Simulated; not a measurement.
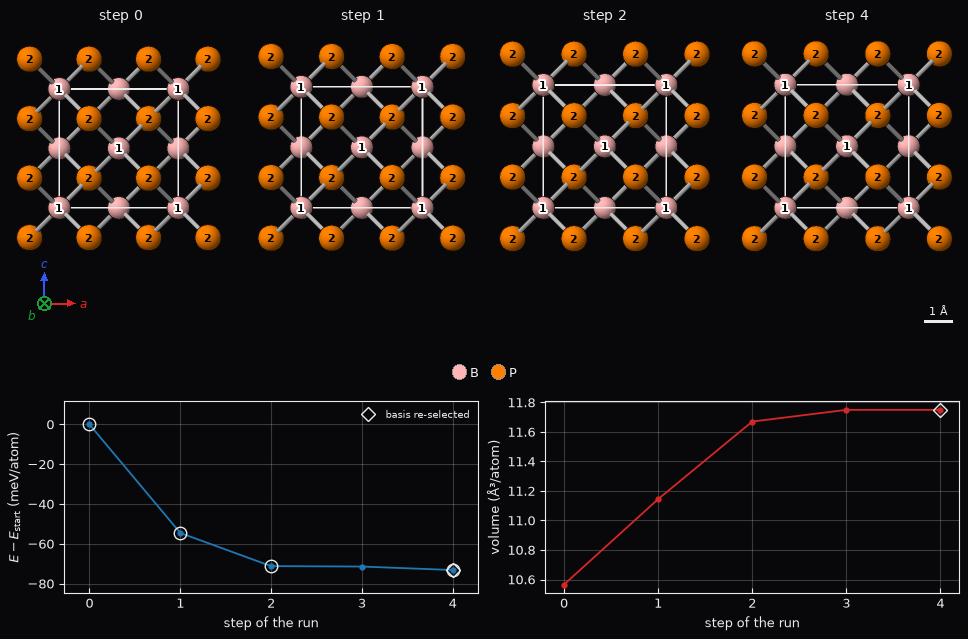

Frames of a relaxation of solid BP (a generated structure, set up in F-43m) (coarse preliminary run), marked on the history of the run. Style: ball-and-stick. Shown: the conventional cell (4 times the calculation's cell), along the b axis. Lengths and directions refer to the drawn axes.

Case: Al → B, N → P on all its sites, cell and atoms relaxed.

All numbers below come from DFT PBE, scalar-relativistic, plane waves, PAW.

The input:
```yaml
crystal:
  lattice:
    - [0.0, 2.1943061191, 2.1943061191]
    - [2.1943061191, 0.0, 2.1943061191]
    - [2.1943061191, 2.1943061191, 0.0]
  atoms:
    - { symbol: B, position: [0.0, 0.0, 0.0] }
    - { symbol: P, position: [0.75, 0.75, 0.75] }
basis:
  ecutwfc: 420
kpoints:
  mp_grid: { grid: [8, 8, 8] }
hamiltonian:
  xc: pbe
scf:
  occupations: { method: gaussian, width: 0.1 }
output:
  forces: true
  stress: true
  eigenvalues: true
relax:
  adjacent_minimum: "off"
  f_tol: 0.05
  max_steps: 60
  cell: { stress_tol: 0.5 }
```

Command:
```bash
dft run input.yaml --threads 1 --pin off --max-ram 2560MiB --backend cpu --events-out ev --progress --plain --runs-dir out
```

**What happens along the run?**

The atoms keep their places relative to the cell (all moves are under 0.005 Å). Cell: a = b = c 4.389 → 4.547 Å (+3.6 %). Volume +11.2 %. Some distances before and after: B1–P2 1.900 → 1.969 Å. The space group stays F-43m (No. 216). Over 3 accepted moves (4 points after the start) the energy falls by 73.1 meV per atom. All forces vanish by symmetry, so only the cell relaxes. Pressure: 21.30 GPa at the start and 0.19 GPa at the end. The SCF was repeated once at an unchanged geometry on a basis and grid sized afresh for the cell, which shifted the energy by 1.7 meV per atom at most. Energy changes below include the shifts from bases selected anew. From step 0 to 1: volume +5.5 %, energy −54.5 meV per atom. From step 1 to 2: volume +4.7 %, energy −16.7 meV per atom. From step 2 to 4: volume +0.7 %, energy −2.0 meV per atom.

Timing: the PBE cell relaxation behind this (2 atoms in its input) took 4.6 s (wall time) on one thread of Intel Xeon Platinum 8375C (Ice Lake), with a peak memory of 0.34 GiB. The host was shared, so the time is rough. The program was a development build.
